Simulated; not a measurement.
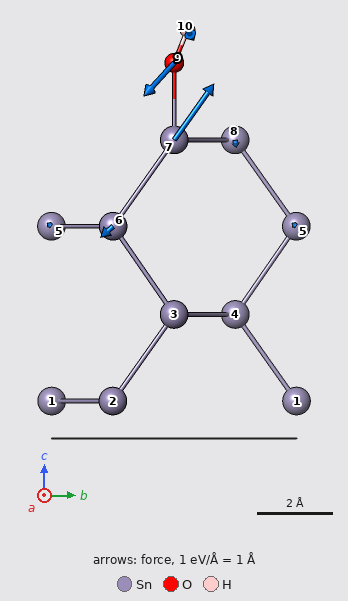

Starting geometry of a slab of composition Sn8HO (cut from the Fd-3m phase) with the computed forces as blue arrows. The picture is a ball-and-stick view of the cell of the calculation, outlined in the plane, without the vacuum, seen along the a axis.

Case: OH put at a top Sn site. The slab is the (1 1 0) face of Sn with OH on it. 4 atoms are held fixed.

These are results of DFT PBEsol, scalar-relativistic, plane waves, PAW, not measurements. Set-up: plane-wave cutoff 420 eV; k-point mesh 6 × 5 × 1; occupations gaussian; smearing width 0.1 eV; no spin polarisation; dipole correction; atoms relaxed in a fixed cell; force threshold 0.03 eV/Å; at most 70 steps.

**Is this structure relaxed? If not, where do the atoms go?**

It isn't relaxed: the largest force vector, on Sn7, is 1.86 eV/Å. The final displacements have little in common with the starting forces (cosine between the two patterns 0.30). The atom that moves furthest is H10 (2.23 Å at 58° to the normal (−c side)). Largest moves by element: H 2.23 Å, O 1.41 Å, Sn 0.20 Å. The lattice vectors keep their values. Some distances before and after: Sn6–Sn7 2.826 → 2.896 Å, Sn3–Sn6 2.866 → 2.816 Å, Sn7–O9 2.060 → 2.014 Å, Sn4–Sn5 2.866 → 2.891 Å. Among the angles between lasting bonds that change: Sn6–Sn7–O9 144.7° → 99.6°, Sn7–O9–H10 155.6° → 110.7°, Sn8–Sn7–O9 90.0° → 112.4°. After 14 accepted moves (15 points after the start) the energy has fallen by 1.002 eV per cell of the calculation. Largest force component left free by the constraints: 1.5 eV/Å at the start, 0.015 eV/Å at the end. 1 step only repeated the SCF at the same geometry.

Limits of the set-up: the cell has an odd number of electrons but was run without spin polarisation; the periodic images lie only 4.6 Å apart, so the values are limited by the cell's size.

The PBEsol relaxation behind this (10 atoms in its input) needed 8 min (wall time) on 4 threads of Arm Neoverse V2, with a peak memory of 1.9 GiB. Launch command: `dft run input.yaml --threads 4 --pin off --max-ram 10240MiB --backend cpu --events-out ev --progress --plain --runs-dir out`. The host was shared, and the program was a development build.
